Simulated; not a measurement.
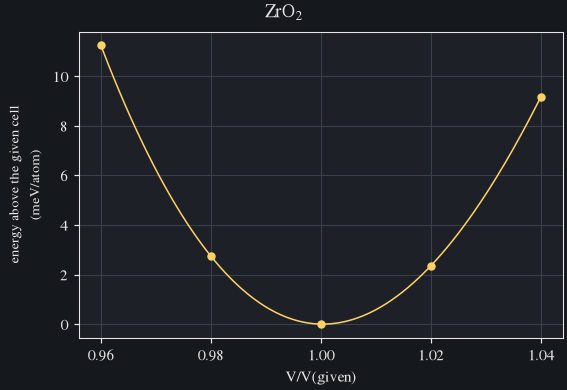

Plotted: energy above the given cell against V/V(given) for ZrO₂, space group P4_2/nmc (No. 137).

Starting cell:
```
CELL_PARAMETERS angstrom
3.58463 0.00000 0.00000
0.00000 3.58463 0.00000
0.00000 0.00000 5.17556
ATOMIC_POSITIONS crystal
Zr 0.00000 0.00000 0.00000
Zr 0.50000 0.50000 0.50000
O 0.00000 0.50000 0.20192
O 0.00000 0.50000 0.70192
O 0.50000 0.00000 0.29808
O 0.50000 0.00000 0.79808
```

Calculation: plane-wave density functional theory, PAW datasets, Gaussian smearing 0.05 eV: equation of state, the given zero-pressure cell scaled in volume with shape and atoms relaxed (as far as symmetry leaves them free). Level: PBEsol, no spin polarisation. The state reached is without moments.

```
                setting   value
exact exchange fraction       0
          fraction rule   fixed
     exchange screening   0 1/Å
            wave cutoff  420 eV
                 k mesh   6×6×6
```

V(given) is 11.08 Å³/atom.

From this curve and the settings, what does the calculation give for the pressure at the same points?

The pressure falls from 8.48 GPa at V/V(given) 0.96 to −6.38 GPa at 1.04, and changes sign near 1.00.

```
V/V(given)  pressure (GPa)
      0.96            8.48
      0.98            3.97
      1.00           -0.06
      1.02           -3.40
      1.04           -6.38
```

Time and hardware: 5 of the runs behind this (PBEsol fixed-volume relaxation; inputs of 6 atoms) took 4.2 to 8 s of wall time each (median 7.3 s), on 4 threads of Arm Neoverse V1. Launch command: `dft run input.yaml --threads 4 --pin off --max-ram 8192MiB --backend cpu --events-out ev --progress --plain --runs-dir out`. The hosts were shared with other jobs. The program was a development build.
